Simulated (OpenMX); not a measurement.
**SnS$_{2}$: 7 runs along one coordinate**

System: SnS$_{2}$ (P-3m1, 3 atoms in the cell).
Method: Kohn-Sham DFT of a periodic cell, LDA, OpenMX 2013 LDA set, no spin polarisation (OpenMX 3.8.5).

The 7 runs differ only in the geometry, by an even scaling of the cell at fixed fractional positions. The structure derives from an entry of the Crystallography Open Database.

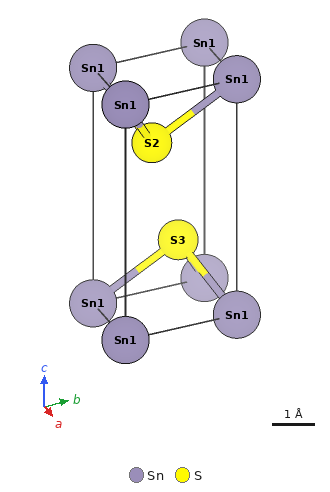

Figure 1. The structure of run 4 (ball-and-stick view of the cell of the calculation, seen slightly off an axis; atoms are numbered from 1 in the order of the input).

## Input of run 4
```
System.CurrrentDirectory             ./
System.Name                          SnS2
DATA.PATH                            ./DFT_DATA13
level.of.stdout                      1
level.of.fileout                     0
Species.Number                       2
<Definition.of.Atomic.Species
  Sn  Sn7.0-s3p2d2           Sn_CA13
  S   S7.0-s2p2d1f1          S_CA13
Definition.of.Atomic.Species>

Atoms.Number                         3
Atoms.SpeciesAndCoordinates.Unit     FRAC
<Atoms.SpeciesAndCoordinates
    1  Sn    0.0000000000    0.0000000000    0.0000000000   7.000  7.000
    2  S     0.6666666667    0.3333333333    0.7500000000   3.000  3.000
    3  S     0.3333333333    0.6666666667    0.2500000000   3.000  3.000
Atoms.SpeciesAndCoordinates>

Atoms.UnitVectors.Unit               Ang
<Atoms.UnitVectors
     3.6390000000    0.0000000000    0.0000000000
    -1.8195000000    3.1514664444    0.0000000000
     0.0000000000    0.0000000000    5.8680000000
Atoms.UnitVectors>

scf.XcType                           LDA
scf.SpinPolarization                 off
scf.ElectronicTemperature            580.226
scf.energycutoff                     500.0
scf.maxIter                          100
scf.EigenvalueSolver                 band
scf.Kgrid                            9 9 5
scf.Mixing.Type                      rmm-diisk
scf.Init.Mixing.Weight               0.05
scf.Min.Mixing.Weight                0.001
scf.Max.Mixing.Weight                0.3
scf.Mixing.History                   25
scf.Mixing.StartPulay                8
scf.criterion                        1.0e-8
scf.stress.tensor                    on
MD.Type                              nomd
Band.dispersion                      on
Band.Nkpath                          9
<Band.kpath
   17   0.000000  0.000000  0.000000    0.500000  0.000000  0.000000  G M
   10   0.500000  0.000000  0.000000    0.333333  0.333333  0.000000  M K
   20   0.333333  0.333333  0.000000    0.000000  0.000000  0.000000  K G
    9   0.000000  0.000000  0.000000    0.000000  0.000000  0.500000  G A
   17   0.000000  0.000000  0.500000    0.500000  0.000000  0.500000  A L
   10   0.500000  0.000000  0.500000    0.333333  0.333333  0.500000  L H
   20   0.333333  0.333333  0.500000    0.000000  0.000000  0.500000  H A
    9   0.500000  0.000000  0.500000    0.500000  0.000000  0.000000  L M
    9   0.333333  0.333333  0.000000    0.333333  0.333333  0.500000  K H
Band.kpath>
```

Command:
```bash
openmx SnS2.dat -nt 1 > SnS2.std
```

Run 5 has the same physical settings and fractional positions; its lattice vectors (Å) are:
```
   3.663100    0.000000    0.000000
  -1.831550    3.172338    0.000000
   0.000000    0.000000    5.906862
```

## Results, with one run withheld

| run | volume per atom (Å³) | free energy per atom, from the lowest run given (meV) | gap on the mesh (eV) |
| --- | --- | --- | --- |
| 1 | 21.086 | 38.59 | 1.35 |
| 2 | 21.535 | 19.63 | 1.32 |
| 3 | 21.983 | 6.97 | 1.28 |
| 4 | 22.432 | 0.00 | 1.25 |
| 5 | 22.880 | ? | ? |
| 6 | 23.329 | 0.84 | 1.17 |
| 7 | 23.778 | 7.52 | 1.13 |

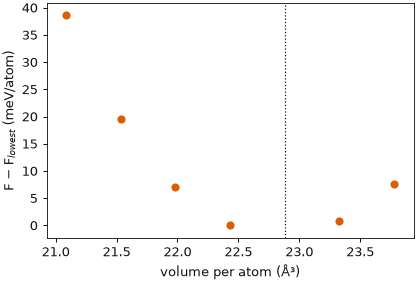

Figure 2. Free energy per atom of the runs given; the dotted line marks run 5.

What should run 5 give?

A cubic polynomial in V^(−2/3) (the Birch–Murnaghan form), fitted to the 6 runs given, misses them by at most 0.03 meV per atom. With x = V^(−2/3) − 0.12613 Å⁻², it reads F = 1.2116 + 3286.8 x + 8.7959e+05 x² + 2.4559e+06 x³ (meV per atom). At run 5 it gives −1.85 meV per atom, and the run itself gives −1.85. The fit has its minimum at 22.833 Å³ per atom, where V d²F/dV² gives 83.4 GPa. Cell shape and fractional positions are held, so this is the stiffness under even scaling; the relaxed bulk modulus wasn't computed and can be far lower in a crystal of layers, chains or molecules like this one. The gap on the mesh goes, without turning, from 1.35 eV in run 1 to 1.13 eV in run 7; run 5 has 1.21 eV. These are gaps of this functional on this mesh, which can miss the band edges; they aren't the measured gap.

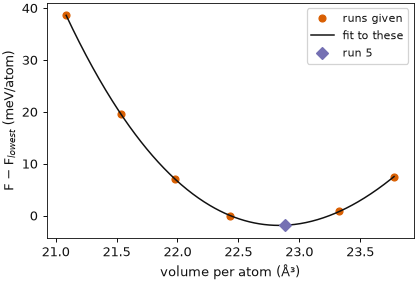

Figure 3. The fit and the withheld run.

## Some lines of the output (run 5)
```
[...]
  Cell_Volume =    463.213840283777 (Bohr^3)
        Total energy (Hartree) at MD = 1
   kloop=0
   kloop=1
   kloop=202
```

Notes: Points of doubt noted for this run: few d functions beyond semicore. With a small basis of atomic orbitals these values can differ much from converged plane-wave results.

Wall times with 3 atoms in the input: LDA single point (6 runs), 89 s to 1.7 min each; LDA band structure, 1.8 min. They ran on one thread of Arm Neoverse V2. This isn't a like-for-like benchmark. The hosts were shared, so the times are rough.
